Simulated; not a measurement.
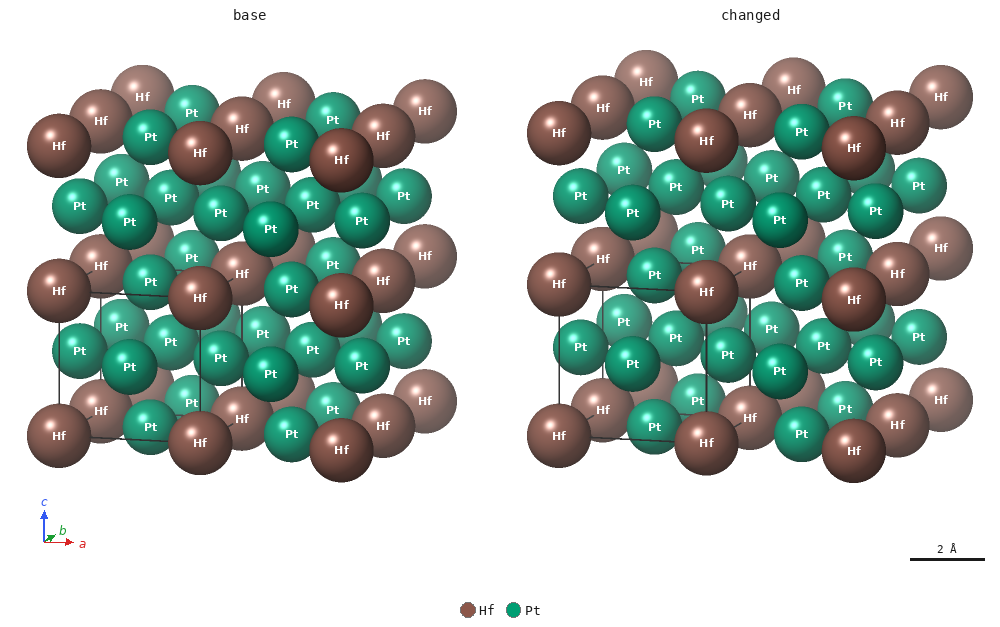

Left: a symmetric starting cell of HfPt3. Right: the same structure after one change, at the same scale. Style: spheres-only. Shown: the cell of the calculation, repeated 2 × 2 × 2 with one cell outlined, slightly off an axis.

All numbers below come from an electronic-structure code, DFT PBEsol, scalar-relativistic, plane waves, PAW. (plane-wave cutoff 420 eV; k-point mesh 10 × 10 × 10; occupations gaussian; smearing width 0.1 eV; no spin polarisation)

What was changed?

Answer. All lengths are scaled by +4.4 % (volume +13.8 %), the atoms keeping their fractional coordinates. No relaxation follows. The starting cell wasn't computed here and needn't be at equilibrium, so pressure and forces aren't due to the change alone.

What does the change do?

Answer. The pressure is −25.6 GPa (not all of it need come from the change, since the unchanged cell can be under pressure at this level too). All forces vanish by symmetry. Near-neighbour distances before and after: Hf–Pt 2.830 → 2.954 Å, Pt–Pt 2.830 → 2.954 Å. The space group stays Pm-3m (No. 221).

Run time: the PBEsol single point behind this (4 atoms in its input) took 16 s of wall time on one thread (processor not recorded). Launch command: `dft run input.yaml --threads 1 --pin off --max-ram 1331MiB --backend cpu --events-out ev --progress --plain --runs-dir out`. The program was a development build.
